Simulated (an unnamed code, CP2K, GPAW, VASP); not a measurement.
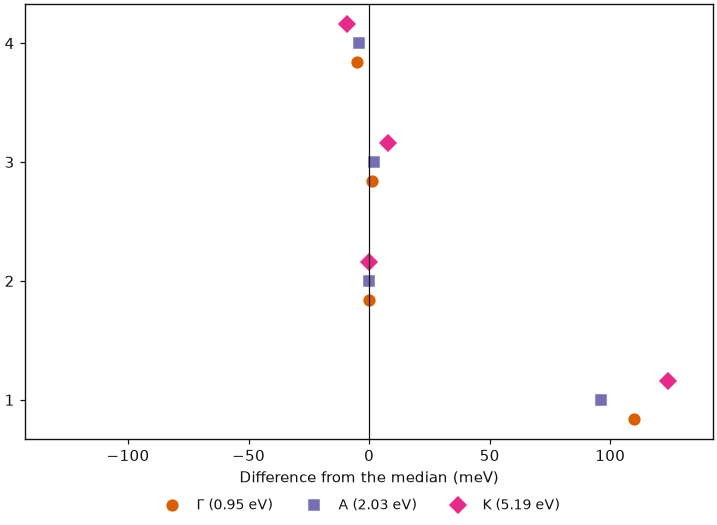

Lowest conduction level at each named k point, counted from the valence-band top at Γ, for ZnO, space group P6_3/mmc (No. 194), 4 atoms in the cell; a = 3.288 Å, c = 7.130 Å (hexagonal axes). Four programs ran RPBE (no spin polarisation, no spin-orbit coupling) on the same cell and 9×9×4 k mesh. The plot shows each result less the median of the plane-wave runs, which the legend gives.

### The programs are the unnamed code, CP2K, GPAW and VASP. Which number lies farthest out, and which program is it likely to be?

Number 1, off by +124 meV at K; it is CP2K (local basis). The numbers: 1 CP2K; 2 GPAW; 3 the unnamed code; 4 VASP.

The plane-wave programs (unnamed code, VASP and GPAW) agree within 18 meV at these points. CP2K departs by up to +124 meV (at K).

| program | kind | valence electrons | Γ (eV) | A (eV) | K (eV) |
| --- | --- | --- | --- | --- | --- |
| CP2K | local basis | 36 | 1.060 | 2.129 | 5.318 |
| GPAW | plane waves | 36 | 0.950 | 2.033 | 5.194 |
| unnamed code | plane waves | 36 | 0.951 | 2.035 | 5.202 |
| VASP | plane waves | 36 | 0.945 | 2.029 | 5.185 |

Settings. POTENTIAL_UZH Zn GTH-PBE-q12, O GTH-PBE-q6; TZVP-MOLOPT-PBE-GTH basis, Gaussian smearing of 0.02 eV (CP2K 2026.2). the program's PAW data sets (release 1.2.1) made for this functional, 800 eV cutoff, Gaussian smearing of 0.02 eV (GPAW 26.7.0). Unnamed-code PAW, 420 eV cutoff, Gaussian smearing of 0.02 eV (unnamed code). VASP PAW PBE potentials, release 54 (Zn, O), 520 eV cutoff, Gaussian smearing of 0.02 eV (VASP).

LDA, GGA and most meta-GGA functionals understate gaps. The usual form of ZnO is wurtzite. The unnamed code and VASP: the PAW data sets were made with another functional. CP2K: the potentials were made for another functional. CP2K: the basis of atomic orbitals isn't converged, which shifts gaps and empty levels.

Time and hardware:

|  | unnamed code | CP2K | GPAW | VASP |
| --- | --- | --- | --- | --- |
| wall time | 0.99 s | – | – | – |
| run on | 2 threads | 1 thread | 1 thread | 1 core |
| processor | Intel Xeon 6975P-C (Granite Rapids) | Arm Neoverse V2 | Arm Neoverse V2 | Intel Xeon Platinum 8488C (Sapphire Rapids) |
| launch command | `dft run input.yaml --threads 2 --pin off --max-ram 5632MiB --backend cpu --events-out ev --progress --plain --runs-dir out` | `OMP_NUM_THREADS=1 cp2k.psmp -i zno_scf.inp -o zno_scf.out` | `OMP_NUM_THREADS=1 python run.py` | `python run.py` |

Time is that of a single run on a host shared with other jobs, which can slow it. A time includes anything else that the run computed. The unnamed code was a development build.
